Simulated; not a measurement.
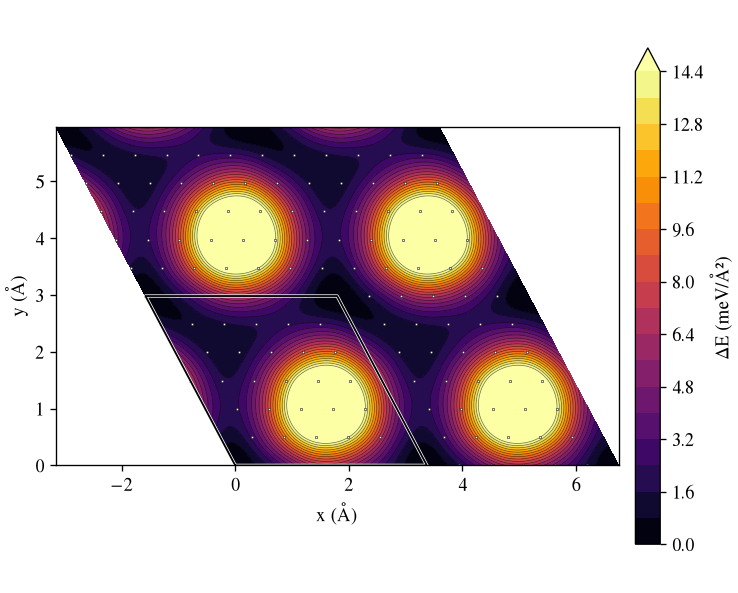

Energy landscape of Sn (I4/mmm, No. 139; 4 atoms in the cell). Gamma surface: rigid slide across a plane, one fault a cell; the plane is (0 1 1) of the conventional cell. Places are given modulo a cell vector. The map is drawn in real space over the plane of the slide. Nothing is relaxed (rigid halves, spacing across the cut fixed). The scan uses a 6 × 6 grid; 21 points were computed and 15 follow by symmetry. Energies: meV/Å², counted from the lowest grid point. The calculation used DFT PBE, scalar-relativistic, plane waves, PAW. Settings: cutoff 420 eV, k-mesh 15×15×4 in the order of the run's cell vectors, gaussian smearing 0.15 eV, no spin polarisation.

Drawn: filled contours, dots at the grid points, the outline of one cell of the 2 × 2 shown, one colour for all values above the top of the scale. Between grid points the surface is interpolated. 

Q: Describe this landscape.

A: The lowest grid point is at (0/6, 0/6) of the cell vectors. The highest grid point, (4/6, 2/6) of the cell vectors, lies 22.3 meV/Å² above the lowest.

The whole map (21 points run) took 24 min on 2 threads of Arm Neoverse N1, on a shared host.
